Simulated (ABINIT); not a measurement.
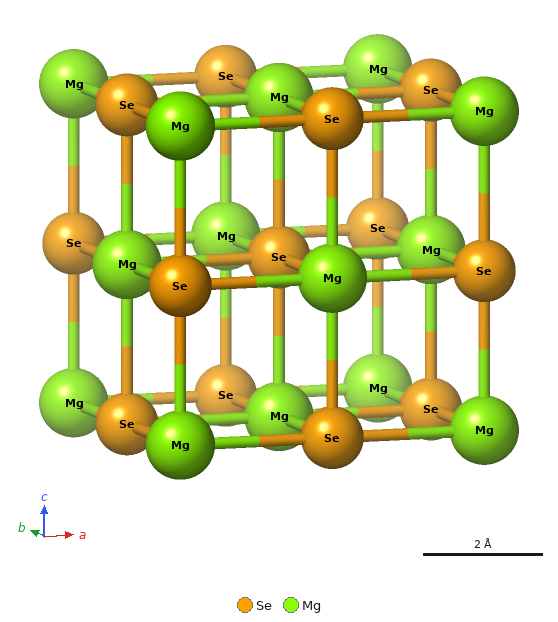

Fig. 1: The input geometry (ball-and-stick view of the cell 4 times as large as that of the calculation, set on its symmetry axes, seen slightly off an axis). An atom can appear more than once, as a periodic image. Near neighbours in the periodic cell (some may lie outside the picture): Se has 6 Mg at 2.73 Å; Mg has 6 Se at 2.73 Å.

## Geometry relaxation, with input and output: MgSe (part 1 of 2)

The run: geometry relaxation of MgSe (Fm-3m, 2 atoms in the cell). Method and program: Kohn-Sham DFT of a periodic cell, PBE, JTH PAW PBE v2.0, no spin polarisation (ABINIT 10.8.3).

The structure derives from an entry of the Crystallography Open Database.

## Input
```
pp_dirpath "./"
pseudos "Se.GGA_PBE-JTH.xml, Mg.GGA_PBE-JTH.xml"

acell 7.2838341955 7.2838341955 7.2838341955
rprim
     0.0000000000     0.7071067812     0.7071067812
     0.7071067812     0.0000000000     0.7071067812
     0.7071067812     0.7071067812     0.0000000000
ntypat 2
znucl 34 12
natom 2
typat 1 2
xred
     0.5000000000     0.5000000000     0.5000000000
     0.0000000000     0.0000000000     0.0000000000
chkprim 0
chksymtnons 0
tolsym 1.0e-6

ecut 19.0
pawecutdg 38.0
pawxcdev 0

kptopt 1
ngkpt 8 8 8
nshiftk 1
shiftk 0.0 0.0 0.0

ixc 11

nband 12
occopt 3
tsmear 0.05 eV

nstep 100
tolvrs 1.0e-9

iomode 3
prtwf 0
prtden 0
prteig 0
prtebands 0

ionmov 22
ntime 60
tolmxf 5.0e-5
optcell 2
dilatmx 1.08
ecutsm 0.5
```

Run as:
```bash
abinit run.abi > log 2>&1
```

## What the program printed
```
.Version 10.8.3 of ABINIT
 Symmetries : space group Fm -3 m (#225); Bravais cF (face-center cubic)
================================================================================
 Values of the parameters that define the memory need of the present run
     intxc =       0    ionmov =      22      iscf =      17    lmnmax =       8
     lnmax =       4     mgfft =      32  mpssoang =       2    mqgrid =    3001
     natom =       2  nloc_mem =       2    nspden =       1   nspinor =       1
    nsppol =       1      nsym =      48    n1xccc =       1    ntypat =       2
    occopt =       3   xclevel =       2
       mpw =        1375          nfft =       32768          nkpt =          29
 PAW method is used; the additional fine FFT grid is defined by:
   mgfftf=        45    nfftf =     91125
================================================================================
================================================================================

--------------------------------------------------------------------------------
------------- Echo of variables that govern the present computation ------------
--------------------------------------------------------------------------------
 -outvars: echo values of preprocessed input variables --------
            acell      7.2838341955E+00  7.2838341955E+00  7.2838341955E+00 Bohr
              amu      7.89600000E+01  2.43050000E+01
          chkprim           0
      chksymtnons           0
          dilatmx      1.08000000E+00
             ecut      1.90000000E+01 Hartree
           ecutsm      5.00000000E-01 Hartree
           ionmov          22
              ixc          11
         kptrlatt        8    0    0      0    8    0      0    0    8
          kptrlen      5.82706736E+01
            natom           2
            nband          12
            ngfft          32      32      32
          ngfftdg          45      45      45
             nkpt          29
            nstep         100
             nsym          48
            ntime          60
           ntypat           2
           occopt           3
          optcell           2
        pawecutdg      3.80000000E+01 Hartree
         pawxcdev           0
           prtden           0
        prtebands           0
           prteig           0
            prtwf           0
            rprim      0.0000000000E+00  7.0710678120E-01  7.0710678120E-01
                       7.0710678120E-01  0.0000000000E+00  7.0710678120E-01
                       7.0710678120E-01  7.0710678120E-01  0.0000000000E+00
          spgroup         225
           tolsym      1.00000000E-06
           tolvrs      1.00000000E-09
           tsmear      1.83746611E-03 Hartree
            typat      1  2
           useylm           1
           xangst      2.7254999982E+00  2.7254999982E+00  2.7254999982E+00
                       0.0000000000E+00  0.0000000000E+00  0.0000000000E+00
            xcart      5.1504485528E+00  5.1504485528E+00  5.1504485528E+00
                       0.0000000000E+00  0.0000000000E+00  0.0000000000E+00
             xred      5.0000000000E-01  5.0000000000E-01  5.0000000000E-01
                       0.0000000000E+00  0.0000000000E+00  0.0000000000E+00
            znucl       34.00000   12.00000

================================================================================

 chkinp: Checking input parameters for consistency.

================================================================================
== DATASET  1 ==================================================================

--- !DatasetInfo
iteration_state: {dtset: 1, }
dimensions: {natom: 2, nkpt: 29, mband: 12, nsppol: 1, nspinor: 1, nspden: 1, mpw: 1375, }
cutoff_energies: {ecut:  19.0, pawecutdg:  38.0, }
electrons: {nelect:   1.60000000E+01, charge:   0.00000000E+00, occopt:   3.00000000E+00, tsmear:   1.83746611E-03, }
meta: {optdriver: 0, ionmov: 22, optcell: 2, iscf: 17, paral_kgb: 0, }
...

 Exchange-correlation functional for the present dataset will be:
  GGA: Perdew-Burke-Ernzerhof functional - ixc=11
  J.P.Perdew, K.Burke, M.Ernzerhof, PRL 77, 3865 (1996)

 Real(R)+Recip(G) space primitive vectors, cartesian coordinates (Bohr,Bohr^-1):
 R(1)=  0.0000000  5.1504486  5.1504486  G(1)= -0.0970789  0.0970789  0.0970789
 R(2)=  5.1504486  0.0000000  5.1504486  G(2)=  0.0970789 -0.0970789  0.0970789
 R(3)=  5.1504486  5.1504486  0.0000000  G(3)=  0.0970789  0.0970789 -0.0970789
 Unit cell volume ucvol=  2.7325314E+02 bohr^3
 Angles (23,13,12)=  6.00000000E+01  6.00000000E+01  6.00000000E+01 degrees

 Coarse grid specifications (used for wave-functions):

 getcut: wavevector=  0.0000  0.0000  0.0000  ngfft=  32  32  32
         ecut(hartree)=     22.162   => boxcut(ratio)=   2.07312

 Fine grid specifications (used for densities):

 getcut: wavevector=  0.0000  0.0000  0.0000  ngfft=  45  45  45
         ecut(hartree)=     44.323   => boxcut(ratio)=   2.01564

--- Pseudopotential description ------------------------------------------------
- pspini: atom type   1  psp file is ./Se.GGA_PBE-JTH.xml
 Pseudopotential format is: paw10
 basis_size (lnmax)=  4 (lmn_size=  8), orbitals=   0   0   1   1
 Spheres core radius: rc_sph= 2.21132333
 Shapefunction is BESSEL type: shapef(r,l)=aa(1,l)*jl(q(1,l)*r)+aa(2,l)*jl(q(2,l)*r)
 Radius for shape functions =  2.00656599
 Compensation charge density is not taken into account in XC energy/potential

- pspini: atom type   2  psp file is ./Mg.GGA_PBE-JTH.xml
 Pseudopotential format is: paw10
 basis_size (lnmax)=  4 (lmn_size=  8), orbitals=   0   0   1   1
 Spheres core radius: rc_sph= 1.90157919
 Shapefunction is SIN type: shapef(r)=[sin(pi*r/rshp)/(pi*r/rshp)]**2
 Radius for shape functions =  1.70710089
 Compensation charge density is not taken into account in XC energy/potential

   6.84713054E+02                                ecore*ucvol(ha*bohr**3)
--------------------------------------------------------------------------------

================================================================================

=== [ionmov=22] Limited-memory Broyden-Fletcher-Goldfarb-Shanno method
================================================================================

--- Iteration: ( 1/60) Internal Cycle: (1/1)
--------------------------------------------------------------------------------

---SELF-CONSISTENT-FIELD CONVERGENCE--------------------------------------------

--- !BeginCycle
iteration_state: {dtset: 1, itime: 1, icycle: 1, }
solver: {iscf: 17, nstep: 100, nline: 4, wfoptalg: 10, }
tolerances: {tolvrs: 1.00E-09, }
...

     iter   Etot(hartree)      deltaE(h)  residm     nres2
 ETOT  1  -71.590463325420    -7.159E+01 1.047E+01 3.237E+00
 ETOT  2  -73.262099056630    -1.672E+00 1.052E-02 2.554E+00
 ETOT  3  -73.246697761111     1.540E-02 5.546E-03 6.104E-01
 ETOT  4  -73.243568225895     3.130E-03 1.934E-03 2.081E-02
 ETOT  5  -73.243748389933    -1.802E-04 2.004E-04 3.067E-03
 ETOT  6  -73.243765595892    -1.721E-05 2.097E-05 1.295E-03
 ETOT  7  -73.243756744028     8.852E-06 9.649E-06 3.483E-05
 ETOT  8  -73.243756944706    -2.007E-07 1.783E-06 3.135E-06
 ETOT  9  -73.243756937332     7.374E-09 1.077E-06 1.575E-07
 ETOT 10  -73.243756937061     2.713E-10 4.367E-07 1.966E-08
 ETOT 11  -73.243756937043     1.729E-11 1.750E-07 1.013E-09
 ETOT 12  -73.243756937050    -6.978E-12 6.299E-08 3.353E-10

 At SCF step   12       nres2   =  3.35E-10 < tolvrs=  1.00E-09 =>converged.

 Cartesian components of stress tensor (hartree/bohr^3)
  sigma(1 1)= -7.17604472E-05  sigma(3 2)=  0.00000000E+00
  sigma(2 2)= -7.17604472E-05  sigma(3 1)=  0.00000000E+00
  sigma(3 3)= -7.17604472E-05  sigma(2 1)=  0.00000000E+00

--- !ResultsGS
iteration_state: {dtset: 1, itime: 1, icycle: 1, }
comment   : Summary of ground state results
lattice_vectors:
- [  0.0000000,   5.1504486,   5.1504486, ]
- [  5.1504486,   0.0000000,   5.1504486, ]
- [  5.1504486,   5.1504486,   0.0000000, ]
lattice_lengths: [   7.28383,    7.28383,    7.28383, ]
lattice_angles: [ 60.000,  60.000,  60.000, ] # degrees, (23, 13, 12)
lattice_volume:   2.7325314E+02
convergence: {deltae: -6.978E-12, res2:  3.353E-10, residm:  6.299E-08, diffor: null, }
etotal    :  -7.32437569E+01
entropy   :   0.00000000E+00
fermie    :   1.25633991E-01
cartesian_stress_tensor: # hartree/bohr^3
- [ -7.17604472E-05,   0.00000000E+00,   0.00000000E+00, ]
- [  0.00000000E+00,  -7.17604472E-05,   0.00000000E+00, ]
- [  0.00000000E+00,   0.00000000E+00,  -7.17604472E-05, ]
pressure_GPa:   2.1113E+00
xred      :
- [  5.0000E-01,   5.0000E-01,   5.0000E-01, Se]
- [  0.0000E+00,   0.0000E+00,   0.0000E+00, Mg]
cartesian_forces: # hartree/bohr
- [ -0.00000000E+00,  -0.00000000E+00,  -0.00000000E+00, ]
- [ -0.00000000E+00,  -0.00000000E+00,  -0.00000000E+00, ]
force_length_stats: {min:   0.00000000E+00, max:   0.00000000E+00, mean:   0.00000000E+00, }
...

 Integrated electronic density in atomic spheres:
 ------------------------------------------------
 Atom  Sphere_radius  Integrated_density
    1        2.21132          4.08210336
    2        1.90158          8.18768886

---OUTPUT-----------------------------------------------------------------------

 Cartesian coordinates (xcart) [bohr]
  5.15044855277450E+00  5.15044855277450E+00  5.15044855277450E+00
  0.00000000000000E+00  0.00000000000000E+00  0.00000000000000E+00
 Reduced coordinates (xred)
  5.00000000000000E-01  5.00000000000000E-01  5.00000000000000E-01
  0.00000000000000E+00  0.00000000000000E+00  0.00000000000000E+00
 Cartesian forces (fcart) [Ha/bohr]; max,rms= 0.00000E+00 0.00000E+00 (free atoms)
 -0.00000000000000E+00 -0.00000000000000E+00 -0.00000000000000E+00
 -0.00000000000000E+00 -0.00000000000000E+00 -0.00000000000000E+00
 Gradient of E wrt nuclear positions in reduced coordinates (gred)
  0.00000000000000E+00  0.00000000000000E+00  0.00000000000000E+00
  0.00000000000000E+00  0.00000000000000E+00  0.00000000000000E+00
 Scale of Primitive Cell (acell) [bohr]
  7.28383419550000E+00  7.28383419550000E+00  7.28383419550000E+00
 Real space primitive translations (rprimd) [bohr]
  0.00000000000000E+00  5.15044855277450E+00  5.15044855277450E+00
  5.15044855277450E+00  0.00000000000000E+00  5.15044855277450E+00
  5.15044855277450E+00  5.15044855277450E+00  0.00000000000000E+00
 Unitary Cell Volume (ucvol) [Bohr^3]=  2.73253136663017E+02
 Angles (23,13,12)= [degrees]
  6.00000000000000E+01  6.00000000000000E+01  6.00000000000000E+01
 Lengths [Bohr]
  7.28383419563857E+00  7.28383419563857E+00  7.28383419563857E+00
 Stress tensor in cartesian coordinates (strten) [Ha/bohr^3]
 -7.17604471659351E-05  0.00000000000000E+00  0.00000000000000E+00
  0.00000000000000E+00 -7.17604471659385E-05  0.00000000000000E+00
  0.00000000000000E+00  0.00000000000000E+00 -7.17604471659385E-05
 Total energy (etotal) [Ha]= -7.32437569370504E+01

--- Iteration: ( 2/60) Internal Cycle: (1/1)
--------------------------------------------------------------------------------

---SELF-CONSISTENT-FIELD CONVERGENCE--------------------------------------------

--- !BeginCycle
iteration_state: {dtset: 1, itime: 2, icycle: 1, }
solver: {iscf: 17, nstep: 100, nline: 4, wfoptalg: 10, }
tolerances: {tolvrs: 1.00E-09, }
...

     iter   Etot(hartree)      deltaE(h)  residm     nres2
 ETOT  1  -73.244165009904    -7.324E+01 6.217E-05 6.899E-02
 ETOT  2  -73.243919191769     2.458E-04 1.492E-07 1.032E-02
 ETOT  3  -73.243875957221     4.323E-05 1.179E-06 1.736E-03
 ETOT  4  -73.243868770590     7.187E-06 3.695E-07 8.840E-05
 ETOT  5  -73.243868610469     1.601E-07 2.131E-08 3.624E-06
 ETOT  6  -73.243868624950    -1.448E-08 2.385E-09 3.196E-07
 ETOT  7  -73.243868626717    -1.767E-09 3.368E-10 1.790E-08
 ETOT  8  -73.243868626800    -8.370E-11 4.178E-10 3.024E-10

 At SCF step    8       nres2   =  3.02E-10 < tolvrs=  1.00E-09 =>converged.

 Cartesian components of stress tensor (hartree/bohr^3)
  sigma(1 1)= -5.65487951E-05  sigma(3 2)=  0.00000000E+00
  sigma(2 2)= -5.65487951E-05  sigma(3 1)=  0.00000000E+00
  sigma(3 3)= -5.65487951E-05  sigma(2 1)=  0.00000000E+00

--- !ResultsGS
iteration_state: {dtset: 1, itime: 2, icycle: 1, }
comment   : Summary of ground state results
lattice_vectors:
- [  0.0000000,   5.1615365,   5.1615365, ]
- [  5.1615365,   0.0000000,   5.1615365, ]
- [  5.1615365,   5.1615365,   0.0000000, ]
lattice_lengths: [   7.29951,    7.29951,    7.29951, ]
lattice_angles: [ 60.000,  60.000,  60.000, ] # degrees, (23, 13, 12)
lattice_volume:   2.7502173E+02
convergence: {deltae: -8.370E-11, res2:  3.024E-10, residm:  4.178E-10, diffor: null, }
etotal    :  -7.32438686E+01
entropy   :   0.00000000E+00
fermie    :   1.23636205E-01
cartesian_stress_tensor: # hartree/bohr^3
- [ -5.65487951E-05,   0.00000000E+00,   0.00000000E+00, ]
- [  0.00000000E+00,  -5.65487951E-05,   0.00000000E+00, ]
- [  0.00000000E+00,   0.00000000E+00,  -5.65487951E-05, ]
pressure_GPa:   1.6637E+00
xred      :
- [  5.0000E-01,   5.0000E-01,   5.0000E-01, Se]
- [  0.0000E+00,   0.0000E+00,   0.0000E+00, Mg]
cartesian_forces: # hartree/bohr
- [ -0.00000000E+00,  -0.00000000E+00,  -0.00000000E+00, ]
- [ -0.00000000E+00,  -0.00000000E+00,  -0.00000000E+00, ]
force_length_stats: {min:   0.00000000E+00, max:   0.00000000E+00, mean:   0.00000000E+00, }
...

 Integrated electronic density in atomic spheres:
 ------------------------------------------------
 Atom  Sphere_radius  Integrated_density
    1        2.21132          4.07469192
    2        1.90158          8.18358692

---OUTPUT-----------------------------------------------------------------------
```
